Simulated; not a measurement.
HfO₂

Input file:

```
crystal:
  lattice:
    - [4.81353299, 0.0, 0.0]
    - [0.0, 4.81353299, 0.0]
    - [0.0, 0.0, 3.20541541]
  atoms:
    - { symbol: Hf, position: [0.0, 0.0, 0.0] }
    - { symbol: Hf, position: [0.5, 0.5, 0.5] }
    - { symbol: O, position: [0.19495512, 0.80504488, 0.5] }
    - { symbol: O, position: [0.30504488, 0.30504488, 0.0] }
    - { symbol: O, position: [0.69495512, 0.69495512, 0.0] }
    - { symbol: O, position: [0.80504488, 0.19495512, 0.5] }
basis:
  ecutwfc: 420
kpoints:
  mp_grid: { grid: [6, 6, 8] }
hamiltonian:
  xc: pbesol
scf:
  occupations: { method: gaussian, width: 0.02 }
output:
  forces: true
  stress: true
  eigenvalues: true
  write_density: true
  write_potential: true
  elf: true
  volumetric_format: npy
relax:
  adjacent_minimum: "off"
  f_tol: 0.005
  max_steps: 80
  cell: { stress_tol: 0.05 }
```

Run with:

```sh
dft run input.yaml --threads 4 --pin off --max-ram 10240MiB --backend cpu --events-out ev --progress --plain --runs-dir out
```

Below, planes, directions and counts refer to the conventional cell (a = 4.83 Å, b = 4.83 Å, c = 3.21 Å, α = 90.00°, β = 90.00°, γ = 90.00°).

The fields are those of the run's last geometry, not of the input's.

Space group P4₂/mnm; a structure from a database of computed crystals, not necessarily the ambient phase.

All numbers below come from DFT PBEsol, scalar-relativistic, plane waves, PAW.

> What can the converged valence pseudo-density and electron localisation function tell about the bonding?

Hf–O (2.09 Å): ρ is about 0.77 e/Å³ halfway; the ELF peaks at about 0.80 in the valence shell of O, 0.6 Å from its nucleus, and drops to about 0.20 between the two atoms (no localised pair shows between them).
Hf–Hf (3.21 Å): ρ at the midpoint is about 0.22 e/Å³; the ELF is about 0.10 at the midpoint (no localised pair shows between them).

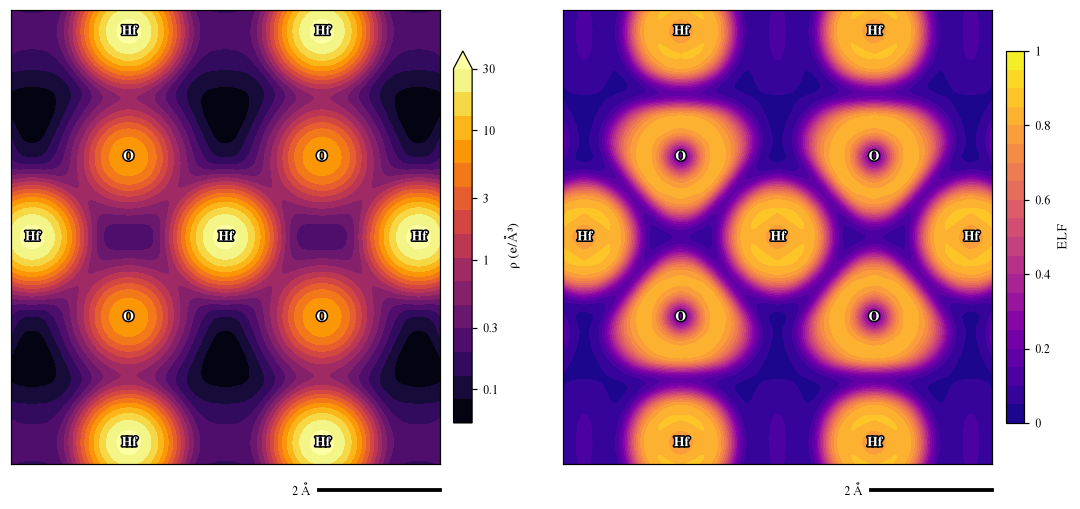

Computed valence pseudo-density and electron localisation function on the (110) plane of the conventional cell, in this order. 

Core electrons are frozen (PAW), and the valence fields are smoothed inside the atomic spheres.

A run of the PBEsol cell relaxation behind this (6 atoms in its input) took 8.1 s of wall time on 4 threads of AMD EPYC 9R45 (Zen 5), with a peak memory of 0.57 GiB. The host was shared, so the time is rough. The program was a development build.
